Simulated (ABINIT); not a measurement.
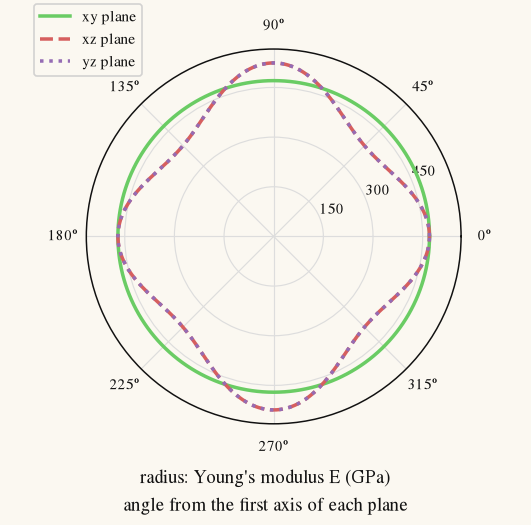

The picture above shows the Young's modulus as a function of direction in the xy, xz and yz planes.

Calculation (ABINIT 10.8.3): plane-wave DFT, no spin polarisation; elastic constants in Voigt order on the axes of the given cell. Level: PBE.

> For which of these solids was it computed?
A. BAs, F-43m (No. 216), 13.9 Å³/atom
B. SiC, P6_3mc (No. 186), 10.5 Å³/atom
C. AlN, F-43m (No. 216), 10.7 Å³/atom

B, SiC: E along x, y, z: 471, 471, 524 GPa. The others give: BAs, E along x, y, z: 243, 243, 243 GPa; AlN, E along x, y, z: 179, 179, 179 GPa.

Time and hardware: 3 timed runs behind this (PBE elastic-constant) took 4.1 to 14 min of wall time each, on 1 to 4 threads or MPI ranks of various Arm Neoverse and Intel Xeon processors. Shared hosts.
